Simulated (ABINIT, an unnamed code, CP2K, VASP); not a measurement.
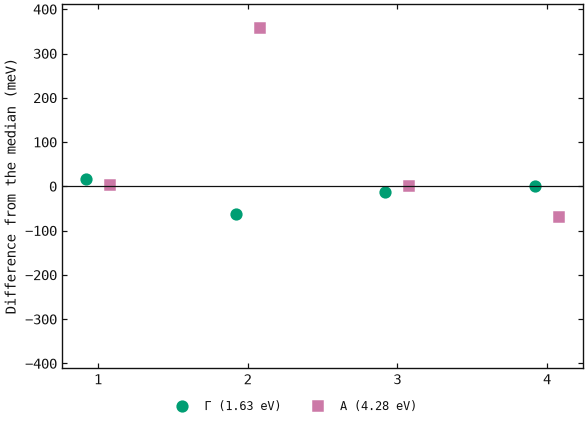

Lowest conduction level at each named k point, counted from the valence-band top at A, for La2O3, space group P321 (No. 150), 5 atoms in the cell; a = 6.370 Å, c = 3.290 Å (hexagonal axes). Four programs ran PBE (no spin polarisation, no spin-orbit coupling) on the same cell and 5×5×8 k mesh. The plot shows each result less the median of the plane-wave and all-electron runs, which the legend gives.

The programs are ABINIT, unnamed-code LAPW, CP2K and VASP. Which number lies farthest out, and which program is it likely to be?

Answer. Number 2, off by +358 meV at A; it is CP2K (local basis). The numbers: 1 VASP; 2 CP2K; 3 ABINIT; 4 unnamed-code LAPW.

The plane-wave and all-electron programs (ABINIT, unnamed-code LAPW and VASP) agree within 73 meV at these points. CP2K departs by up to +358 meV (at A).

```
    program          kind  valence electrons  Γ (eV)  A (eV)
       VASP   plane waves                 40   1.643   4.279
       CP2K   local basis                 40   1.565   4.633
     ABINIT   plane waves                 40   1.614   4.275
unnamed-code LAPW  all-electron                  –   1.627   4.206
```

Settings. VASP PAW PBE potentials, release 64 (La, O), 520 eV cutoff, Fermi-Dirac smearing of 0.05 eV (VASP 6.6.1). GTH_POTENTIALS La GTH-PBE-q11; POTENTIAL_UZH O GTH-PBE-q6; TZVP-MOLOPT-SR-GTH, TZVP-MOLOPT-PBE-GTH basis, Fermi-Dirac smearing of 0.05 eV (CP2K). JTH PAW PBE v2.0, 626 eV cutoff, Fermi-Dirac smearing of 0.05 eV (ABINIT). all-electron LAPW, Fermi-Dirac smearing of 0.05 eV (unnamed code).

Spin-orbit coupling is left out, which matters for La. Semilocal functionals put the empty 4f levels of La too low. LDA, GGA and most meta-GGA functionals understate gaps. The usual form of La2O3 is the A type (P-3m1). CP2K: the basis of atomic orbitals isn't converged, which shifts gaps and empty levels.

Run times:

|  | ABINIT | unnamed code | CP2K | VASP |
| --- | --- | --- | --- | --- |
| wall time | – | 34 s | – | – |
| run on | 1 thread | 4 threads | 1 thread | 1 core |
| processor | Arm Neoverse V1 | AMD EPYC 7R43 (Zen 3) | Arm Neoverse V1 | Intel Xeon Platinum 8488C (Sapphire Rapids) |
| launch command | `abinit run.abi > log 2>&1` | `dft run input.yaml --threads 4 --pin off --max-ram 14336MiB --backend cpu --events-out ev --progress --plain --runs-dir out` | `OMP_NUM_THREADS=1 cp2k.psmp -i la2o3_scf.inp -o la2o3_scf.out` | `mpirun -np 1 vasp_std > vasp.out` |

Each time is that of a single run on a host shared with other jobs, which can slow it. A run may also have computed things that aren't shown. The unnamed code was a development build.
